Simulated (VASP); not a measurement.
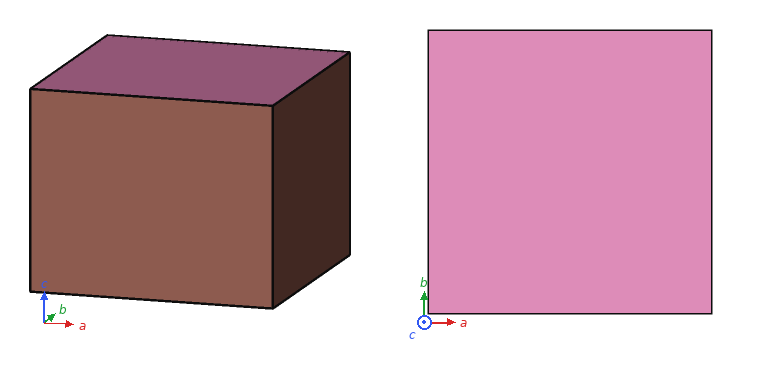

Two views of one computed crystal shape (BFDH rule; symmetry-equivalent faces share a colour; the right view looks down the c axis). A face and its opposite count as equivalent. Forms under 0.4 % of the area are left out.

### What symmetry does this shape have?

Tetragonal, Laue class 4/mmm. A BFDH shape is always centrosymmetric and shows few forms, so it can't tell the point group within that class, and the other Laue class of the same system could look alike. It was computed for HgPd in P4/mmm, with forms {100} and {001}.

Source: an entry of the Crystallography Open Database, as set up for an electronic-structure calculation.

Timing: the PBE single point behind this (2 atoms in its input) took 11 s of wall time on one MPI rank of AMD EPYC 9R45 (Zen 5). Launch command: `mpirun -np 1 vasp_std > vasp.out`. The host was shared with other jobs, which can slow a run.
